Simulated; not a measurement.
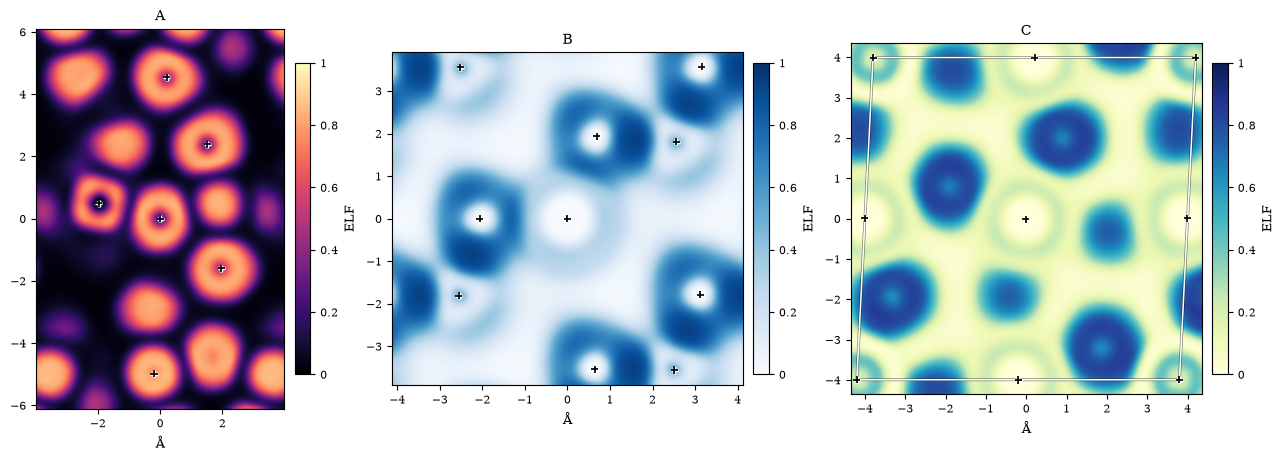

The electron localisation function of 3 systems, each on a plane through atoms (crosses mark nuclei in the plane).

Computed with an electronic-structure code, DFT PBEsol, scalar-relativistic, plane waves, PAW.

System 1: Hf₇TaO₁₆ (cell with a defect), the (101) plane of the calculation cell. Spin-polarised.

```
CELL_PARAMETERS angstrom
4.21728 0.00000 5.19497
-5.09568 5.17706 0.00192
-5.09568 -5.17706 0.00192
ATOMIC_POSITIONS crystal
Ta 0.70644 0.93958 0.48797
Hf 0.70777 0.44348 0.98665
Hf 0.79046 0.01135 0.06051
Hf 0.79258 0.51081 0.55534
Hf 0.29151 0.55682 0.01320
Hf 0.29214 0.05536 0.51398
Hf 0.20905 0.48538 0.44376
Hf 0.20801 0.98782 0.94526
O 0.97888 0.14235 0.40383
O 0.97896 0.63746 0.89481
O 0.52058 0.60525 0.35990
O 0.51787 0.10167 0.86238
O 0.01967 0.36087 0.10507
O 0.01669 0.86442 0.60458
O 0.48069 0.89752 0.14362
O 0.48007 0.39110 0.63447
O 0.35193 0.80665 0.46607
O 0.34293 0.30406 0.96911
O 0.15977 0.53689 0.69574
O 0.15322 0.02981 0.19689
O 0.65331 0.69420 0.02609
O 0.65914 0.19222 0.52655
O 0.84092 0.97025 0.80033
O 0.84742 0.47469 0.30390
```

System 2: MgIn₁₅O₂₄ (cell charge −1, with a compensating background) (cell with a defect), the (100) plane of the calculation cell. 

```xyz
40
Lattice="-5.5124 -3.1826 4.8457 5.5124 -3.1826 4.8457 0.0000 6.3652 4.8457" Properties=species:S:1:pos:R:3 pbc="T T T"
Mg    0.0000    0.0000    9.3648
In   -0.0072    3.2006    4.5070
In    2.7754   -1.5940    4.5070
In   -2.7682   -1.6065    4.5070
In    0.0000    0.0000   12.3956
In   -0.0170    3.1470    7.6433
In    2.7339   -1.5587    7.6433
In   -2.7169   -1.5882    7.6433
In    0.0000    0.0000    5.1970
In    0.0098   -3.1197   10.0296
In   -2.7066    1.5514   10.0296
In    2.6968    1.5683   10.0296
In    0.0000    0.0000    2.0628
In   -0.0015   -3.1715    6.9354
In   -2.7459    1.5871    6.9354
In    2.7474    1.5844    6.9354
O    -1.9426   -0.1848    6.0450
O     3.5850   -0.1797    6.0581
O     0.8424    4.5898    6.0720
O     0.7636    1.4360   10.8765
O     0.8112    1.7747    6.0450
O     0.8618   -1.3793   10.8765
O    -1.9482   -3.0149    6.0581
O     3.5537   -3.0245    6.0720
O     1.1314   -1.5899    6.0450
O    -4.3961   -1.5654    6.0720
O    -1.6254   -0.0567   10.8765
O    -1.6369    3.1946    6.0581
O     1.8849    0.1959    8.4703
O    -3.5871    0.1659    8.4793
O    -0.8050   -4.6062    8.4864
O    -0.8171   -1.4204    3.6375
O    -1.1121    1.5344    8.4703
O     4.3916    1.6060    8.4864
O     1.6387    0.0026    3.6375
O     1.6498   -3.1894    8.4793
O    -0.7728   -1.7304    8.4703
O    -0.8216    1.4179    3.6375
O     1.9372    3.0235    8.4793
O    -3.5866    3.0002    8.4864
```

System 3: Si₁₅SbC₁₆ (cell with a defect), the (101̄) plane of the calculation cell. Spin-polarised.

```
Sb Si C
1.0
    -4.35679   -4.35679    4.35679
     4.35679   -4.35679   -4.35679
     4.35679    4.35679    4.35679
Sb Si C
1 15 16
Cartesian
  3.2676 -3.2676 -1.0892
  1.1238 -5.4114 3.2714
  1.0546 -3.2714 1.1238
  3.2714 -1.0546 1.1238
  1.0546 -3.2638 5.4114
  3.2676 -3.2676 3.2676
  5.4114 -1.1238 3.2714
  -3.2330 -3.2714 5.4114
  -1.0892 -3.2676 3.2676
  1.1238 -1.1238 3.2638
  3.2676 1.0892 3.2676
  1.0546 -1.0546 7.6206
  3.2638 -1.0546 5.4114
  -1.0930 -1.1238 5.4806
  1.1238 1.0930 5.4806
  3.2714 3.2330 5.4114
  2.0792 -2.0792 0.0992
  -0.0138 -4.3618 4.3430
  -0.0138 -2.1734 2.1922
  2.1734 0.0138 2.1922
  4.3618 2.1646 2.1922
  2.1922 -2.1922 4.3618
  4.3618 0.0138 4.3430
  0.0992 -6.4360 2.0792
  -2.1646 -2.1734 4.3430
  0.0992 -0.0992 4.4560
  2.1734 2.1646 4.3430
  4.3430 -4.3430 4.3618
  -2.1646 -4.3618 2.1922
  2.1922 -4.3430 2.1734
  4.3430 -2.1922 2.1734
  6.4360 -0.0992 2.0792
```

> Match each panel to its system.

Panel A is system 1, Hf₇TaO₁₆: the plane holds Ta, Hf and O. Ta–O (2.03 Å): the ELF peaks at about 0.85 in the valence shell of O, 0.6 Å from its nucleus, and drops to about 0.20 between the two atoms: no localised pair shows between them. Panel B is system 3, Si₁₅SbC₁₆: the plane holds Sb, Si and C. Si–C (1.87 Å): the ELF peaks at about 0.95 between the atoms. Panel C is system 2, MgIn₁₅O₂₄: the plane holds Mg and In.

Run times: 3 timed runs behind this (PBEsol relaxation; inputs of 24 to 40 atoms) took 23 s to 2.2 min of wall time each, on 8 threads of Arm Neoverse N1 or Arm Neoverse V1. Launch command: `dft run input.yaml --threads 8 --pin off --max-ram 16384MiB --backend cpu --events-out ev --progress --plain --runs-dir out`. The hosts were shared, and the program was a development build.
